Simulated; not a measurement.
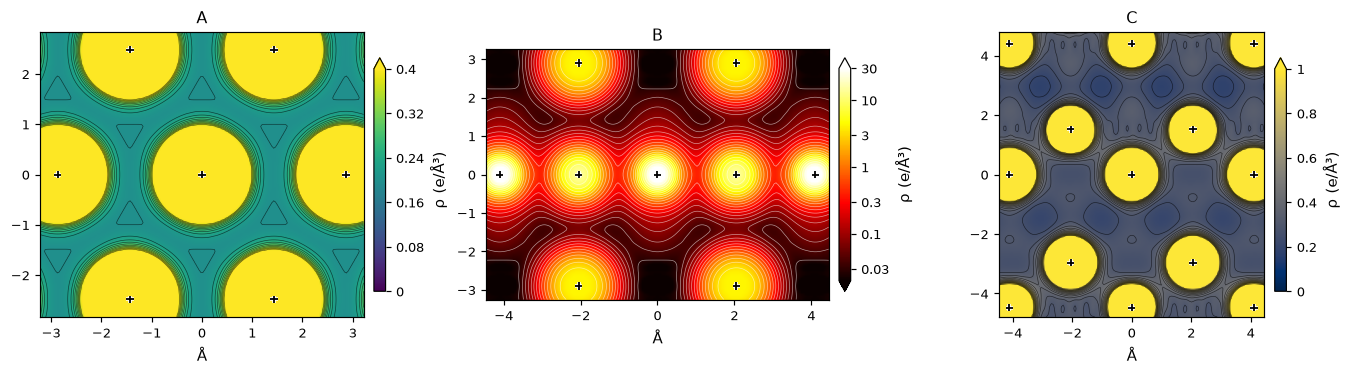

The valence electron density of 3 systems, each on a plane through atoms (crosses mark nuclei in the plane).

These are results of an electronic-structure code, Kohn-Sham DFT of a periodic cell, PBEsol, built-in PAW, not measurements.

System 1: Ti, the (111) plane of the conventional cell. Space group Fm-3m.

System 2: KZnF3, the (11̄0) plane of the conventional cell. Space group Pm-3m; computed pressure about −3 GPa in this cell.

```cif
data_structure
_symmetry_space_group_name_H-M 'P 1'
_symmetry_Int_Tables_number 1
_cell_length_a 4.1033
_cell_length_b 4.1033
_cell_length_c 4.1033
_cell_angle_alpha 90.000
_cell_angle_beta 90.000
_cell_angle_gamma 90.000
_cell_volume 69.09
loop_
_atom_site_label
_atom_site_type_symbol
_atom_site_fract_x
_atom_site_fract_y
_atom_site_fract_z
_atom_site_occupancy
Zn1 Zn 0.50000 0.50000 0.50000 1
K1 K 0.00000 0.00000 0.00000 1
F1 F 0.50000 0.00000 0.50000 1
F2 F 0.00000 0.50000 0.50000 1
F3 F 0.50000 0.50000 0.00000 1
```

System 3: Co3Mo, the (110) plane of the conventional cell. Space group P6₃/mmc; computed pressure about −12 GPa in this cell; the program warned that a starting moment wasn't kept; spin-polarised.

```
Mo Co
1.0
     5.12450    0.00000    0.00000
    -2.56225    4.43795    0.00000
     0.00000    0.00000    4.11250
Mo Co
2 6
Cartesian
  2.5623 1.4793 3.0844
  0.0000 2.9586 1.0281
  1.3116 3.7159 3.0844
  3.8739 0.7221 1.0281
  0.0000 1.4441 3.0844
  1.2506 0.7221 1.0281
  -1.3116 3.7159 3.0844
  2.5623 2.9938 1.0281
```

Match each panel to its system.

Panel A is system 1, Ti: the plane holds Ti. Ti–Ti (2.87 Å): ρ at the midpoint is about 0.2 e/Å³. Panel B is system 2, KZnF3: the plane holds Zn, K and F. Zn–F (2.05 Å): ρ at the midpoint is about 0.41 e/Å³. Panel C is system 3, Co3Mo: the plane holds Mo and Co. Co–Mo (2.55 Å): the density is about 0.4 e/Å³ at the midpoint.

Wall times: PBEsol cell relaxation, 2.1 s on 2 threads; PBEsol single point (2 runs, 5 to 8 atoms), 2.8 to 12 s each on 1 to 4 threads. They ran on Arm Neoverse V1 or Intel Xeon at 2.3 GHz. Launch command of the longest: `dft run input.yaml --threads 4 --pin off --max-ram 11264MiB --backend cpu --events-out ev --progress --plain --runs-dir out`. The times give a sense of scale, and aren't a controlled comparison. The hosts were shared with other jobs. The program was a development build.
